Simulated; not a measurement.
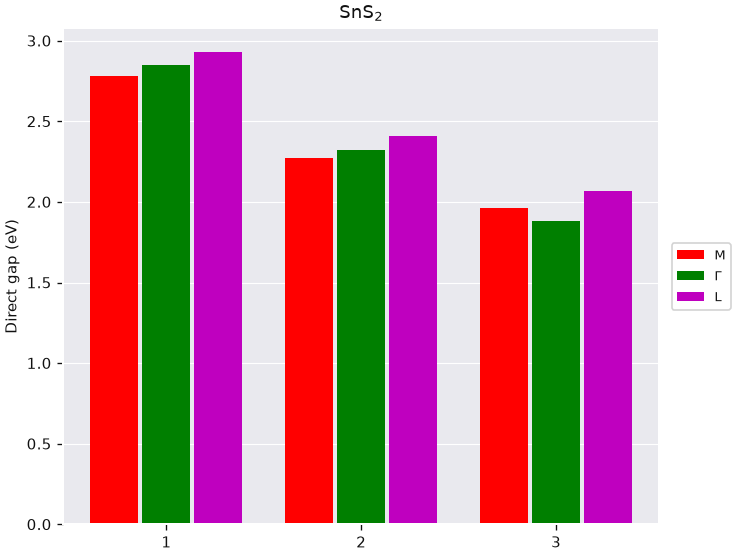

Direct gap at each named k point, by several methods on one cell of CdI2-type SnS$_{2}$, space group P-3m1, 3 atoms in the cell, relaxed with r2SCAN+rVV10, then under +0.46 % hydrostatic strain; a = 3.678 Å, c = 5.989 Å (hexagonal axes). All runs are without spin-orbit coupling and carry no moments. The names follow the standardised cell of this lattice; in reduced coordinates of the cell that was run, M is (0.5, 0, 0) and L is (0.5, 0, 0.5). The smallest gap is indirect or lies off these points.

> Which column is which method? They are PBE, r2SCAN and HSE06.

1 is HSE06; 2 is r2SCAN; 3 is PBE.

| method | program | M (eV) | Γ (eV) | L (eV) |
| --- | --- | --- | --- | --- |
| PBE | unnamed code | 1.96 | 1.88 | 2.07 |
| r2SCAN | unnamed code | 2.27 | 2.32 | 2.41 |
| HSE06 | unnamed code | 2.78 | 2.85 | 2.93 |

> Does HSE06 open these direct gaps by one amount over PBE?

The shifts are +0.82 eV at M, +0.97 eV at Γ and +0.86 eV at L, and at points that aren't plotted +0.95 eV (A), +1.03 eV (K) and +1.06 eV (H): over the named points that both runs hold, a spread of 0.24 eV on a mean of 0.95 eV, so one shift describes them only roughly.

Settings. PBE: built-in PAW set, 12×12×4 k mesh, 420 eV cutoff, Fermi-Dirac smearing of 0.02 eV. r2SCAN: built-in PAW set, 12×12×4 k mesh, 500 eV cutoff, fixed occupations. HSE06: built-in PAW set, 6×6×4 k mesh, 420 eV cutoff, fixed occupations.

Spin-orbit coupling is left out, which matters for Sn. LDA, GGA and most meta-GGA functionals understate gaps. r2SCAN and HSE06: the PAW data sets were made with another functional. HSE06: the k mesh is thin for exact exchange. Over all k points computed the smallest gap is 1.43 eV in PBE, 1.74 eV in r2SCAN and 2.31 eV in HSE06. The names follow the standardised cell of this lattice; in reduced coordinates of the cell that was run, A is (0, 0, 0.5), K is (0.333, 0.333, 0) and H is (0.333, 0.333, 0.5).

Wall times with 3 atoms in the input: PBE single point, 1.3 s; r2SCAN single point, 2.6 s; HSE06 single point, 44 s. They ran on 4 threads of Intel Xeon Platinum 8488C (Sapphire Rapids). Launch command: `dft run input.yaml --threads 4 --pin off --max-ram 5529MiB --backend cpu --events-out ev --progress --plain --runs-dir out`. Each time covers all that its run computed. The hosts were shared, so the times are rough. The program was a development build.
